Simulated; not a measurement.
Input file:

```
crystal:
  lattice:
    - [0.0, 0.0, -3.8066786573]
    - [-3.8092992235, 0.0, 0.0]
    - [0.0, 10.3729243218, 0.0]
  atoms:
    - { symbol: Sn, position: [0.625, 0.0, 0.8244318329] }
    - { symbol: Sn, position: [0.625, 0.0, 0.3485330403] }
    - { symbol: Sn, position: [0.125, 0.5, 0.1273657524] }
    - { symbol: Sn, position: [0.125, 0.5, 0.603264545] }
    - { symbol: O, position: [0.125, 0.0, 0.2378896116] }
    - { symbol: O, position: [0.125, 0.0, 0.7137884043] }
    - { symbol: O, position: [0.625, 0.5, 0.7139079737] }
    - { symbol: O, position: [0.625, 0.5, 0.238009181] }
basis:
  ecutwfc: 500
kpoints:
  mp_grid: { grid: [9, 9, 4] }
hamiltonian:
  xc: r2scan
scf:
  occupations: { method: gaussian, width: 0.03 }
output:
  forces: true
  stress: true
  eigenvalues: true
  write_density: true
  write_potential: true
  elf: true
  volumetric_format: npy
```

Launched as:

```sh
dft run input.yaml --threads 2 --pin off --max-ram 5120MiB --backend cpu --events-out ev --progress --plain --runs-dir out
```

Below, planes, directions and counts refer to the conventional cell (a = 3.81 Å, b = 3.81 Å, c = 10.37 Å, α = 90.00°, β = 90.00°, γ = 90.00°).

Space group P4/nmm (the run itself found Pmmn); a cell that goes back to a database of computed crystals (as listed there, or changed since), not necessarily the ambient phase.

These are results of an electronic-structure code, DFT r2SCAN, scalar-relativistic, plane waves, PAW, not measurements.

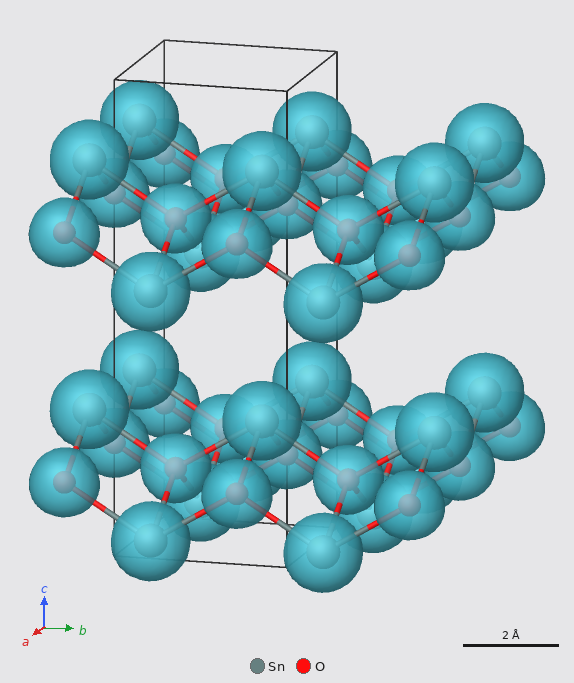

SnO. Isosurface of the valence electron density at 1 e/Å³ (cyan), seen slightly off an axis. Sticks mark near contacts.

> How is the density connected at this value?

At this value the density breaks into separate islands; it holds about 70 % of the electrons treated as valence (semicore included). It bridges none of the near contacts. It is pinched off along the sampled Sn–O (2.22 Å) contacts. On the grid the lowest density along these lines, outside the cores, is 0.46 e/Å³ (Sn–O, 2.22 Å).

The r2SCAN single point behind this (8 atoms in its input) took 12 s (wall time) on 2 threads of AMD EPYC 9R45 (Zen 5), with a peak memory of 0.98 GiB. The host was shared, and the program was a development build.
